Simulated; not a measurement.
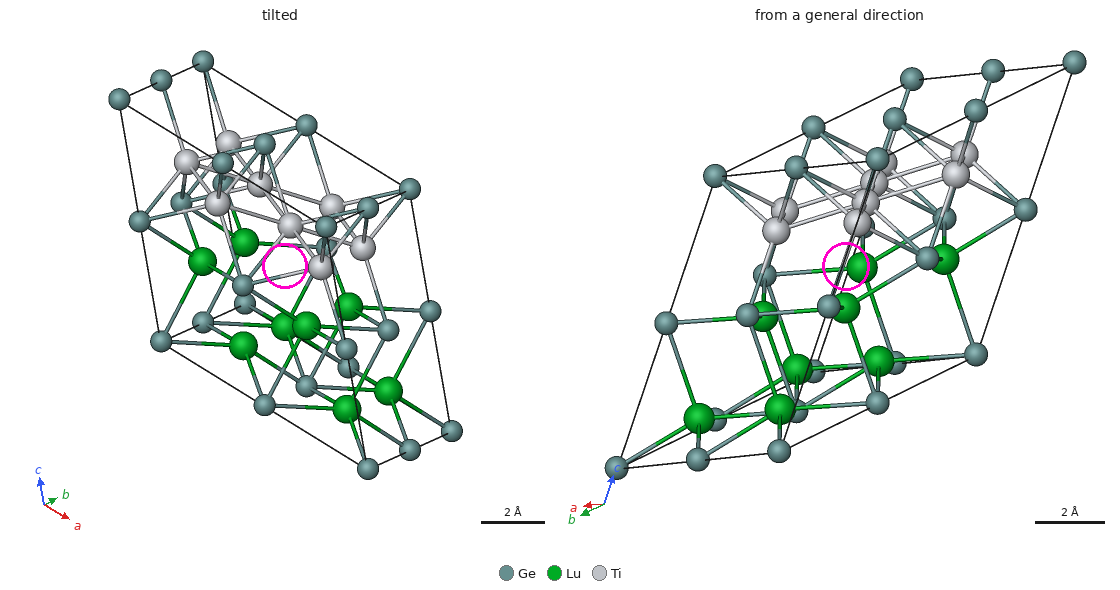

View slightly off an axis and from a general direction, drawn as a ball-and-stick model. One supercell is framed, with atoms on its boundary repeated. The host is LuTiGe, in a cell of 24 sites, and the cell is neutral. A ring marks the defect's site.

What kind of defect was put in?

Answer. A germanium vacancy. Around the empty site lie five Lu and four Ti at about 2.7 to 3.0 Å.

The atoms were relaxed in the host's cell with DFT PBEsol, scalar-relativistic, plane waves, PAW.

Run time: the PBEsol relaxation behind this (23 atoms in its input) took 4.5 min of wall time on 8 threads of Arm Neoverse V2, with a peak memory of 4.7 GiB. The machine was shared with other jobs. The program was a development build.
